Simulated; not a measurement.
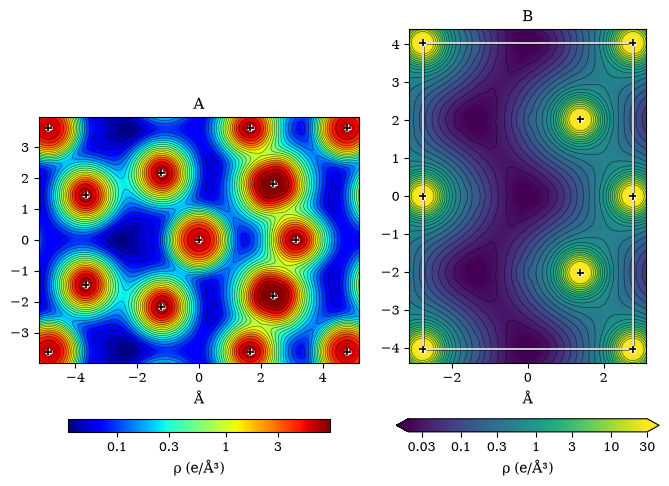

The valence electron density of 2 systems, each on a plane through atoms (crosses mark nuclei in the plane).

Theory: DFT PBEsol, scalar-relativistic, plane waves, PAW.

System 1: CaIrO3, the (100) plane of the conventional cell. Space group Cmcm; computed without spin polarisation.

```
CELL_PARAMETERS angstrom
3.17339 0.00000 0.00000
0.00000 9.67048 0.00000
0.00000 0.00000 7.24686
ATOMIC_POSITIONS crystal
Ca 0.00000 0.75195 0.75000
Ca 0.50000 0.25195 0.75000
Ca 0.00000 0.24805 0.25000
Ca 0.50000 0.74805 0.25000
Ir 0.00000 0.00000 0.50000
Ir 0.50000 0.50000 0.50000
Ir 0.00000 0.00000 0.00000
Ir 0.50000 0.50000 0.00000
O 0.00000 0.07652 0.75000
O 0.50000 0.57652 0.75000
O 0.00000 0.92348 0.25000
O 0.50000 0.42348 0.25000
O 0.00000 0.37374 0.95087
O 0.50000 0.87374 0.95087
O 0.00000 0.62626 0.45087
O 0.50000 0.12626 0.45087
O 0.00000 0.62626 0.04913
O 0.50000 0.12626 0.04913
O 0.00000 0.37374 0.54913
O 0.50000 0.87374 0.54913
```

System 2: Ge, the (011̄) plane of the conventional cell. Space group Fddd; changed on purpose from its base cell (strain -0.0200 x Voigt [1, -1, 0, 0, 0, 0], atoms carried along).

```
Ge
1.0
     5.54439    0.00000    0.00000
     0.00000    0.00000   -5.65754
     0.00000    5.77069    0.00000
Ge
8
Direct
  0.75000 0.75000 0.25000
  0.25000 0.75000 0.75000
  0.25000 0.25000 0.25000
  0.75000 0.25000 0.75000
  0.50000 0.50000 0.00000
  0.00000 0.50000 0.50000
  0.00000 0.00000 0.00000
  0.50000 0.00000 0.50000
```

Which map belongs to which system?

Answer. Panel A is system 1, CaIrO3: the plane holds Ca, Ir and O. Ir–O (1.96 Å): the density is about 0.98 e/Å³ at the midpoint. Panel B is system 2, Ge: the plane holds Ge. Ge–Ge (2.45 Å): the density is about 0.5 e/Å³ at the midpoint.

Of two timed runs behind this (PBEsol single point; inputs of 2 to 10 atoms), the shorter needed 12 s of wall time and the longer 3.5 min, on 1 to 2 threads of Arm Neoverse V2 or Intel Xeon 6975P-C (Granite Rapids). Launch command of the longer: `dft run input.yaml --threads 2 --pin off --max-ram 5120MiB --backend cpu --events-out ev --progress --plain --runs-dir out`. The hosts were shared, so the times are rough. The program was a development build.
